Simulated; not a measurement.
Start from this file.

Space group P-3m1 (No. 164). a = 3.606 Å, b = 3.606 Å, c = 5.770 Å, α = 90.00°, β = 90.00°, γ = 120.00°
| atom | site | symmetry | x | y | z |
| --- | --- | --- | --- | --- | --- |
| Hf | 1a | -3m. | 0.0000 | 0.0000 | 0.0000 |
| S | 2d | 3m. | 0.6667 | 0.3333 | 0.7476 |

### Characterise the structure given above.

Composition: HfS2. It is primitive hexagonal, space group P-3m1 (No. 164). In terms of structure types, this is cadmium iodide (CdI₂, 1T) type. Content of the cell: 1 Hf, 2 S (Z = 1). The polyhedra are HfS6 octahedra; they share edges. Each Hf atom is coordinated by six S in an octahedral arrangement at 2.54 Å. Each S atom is coordinated by three Hf in a trigonal pyramidal arrangement at 2.54 Å. Some metal-metal contacts may not be counted. The contacts within bonding distance build HfS2 layers parallel to (001).

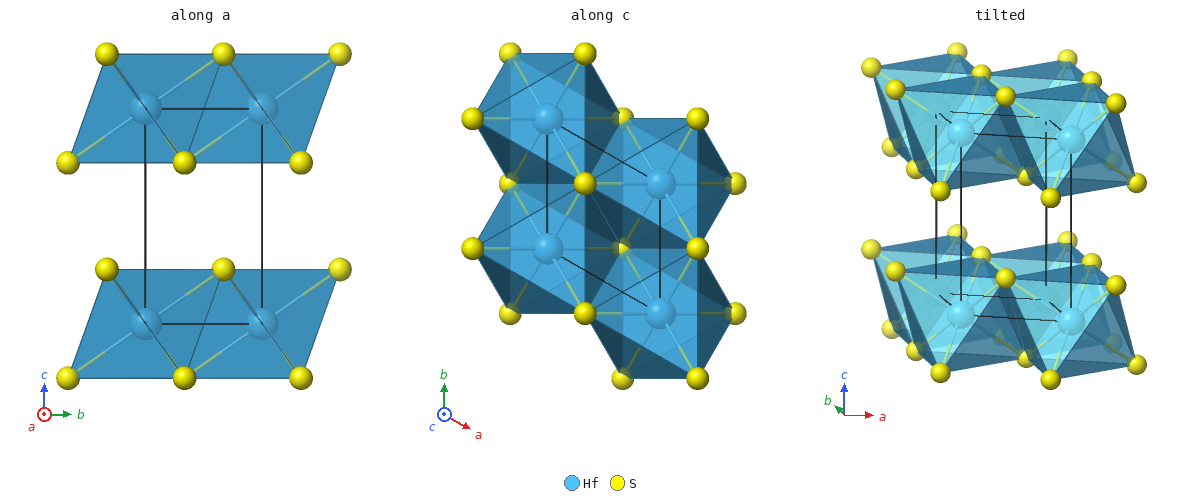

View along the a axis, along the c axis and slightly off an axis, drawn as a polyhedral model. The wireframe shows the conventional unit cell. Some neighbours outside the box are added.

Starting structure: a structure listed in the Materials Project. Earlier steps of the study may have refined or changed the cell and positions. An electronic-structure calculation with the program was run on it.

The run behind this (3 atoms in its input, 2 SCF iterations) needed 1.9 min (wall time) on one thread of Arm Neoverse V1, with a peak memory of 0.69 GiB. Command: `dft run input.yaml --threads 1 --pin off --max-ram 2560MiB --backend cpu --events-out ev --progress --plain --runs-dir out`. The host was shared, and the program was a development build.
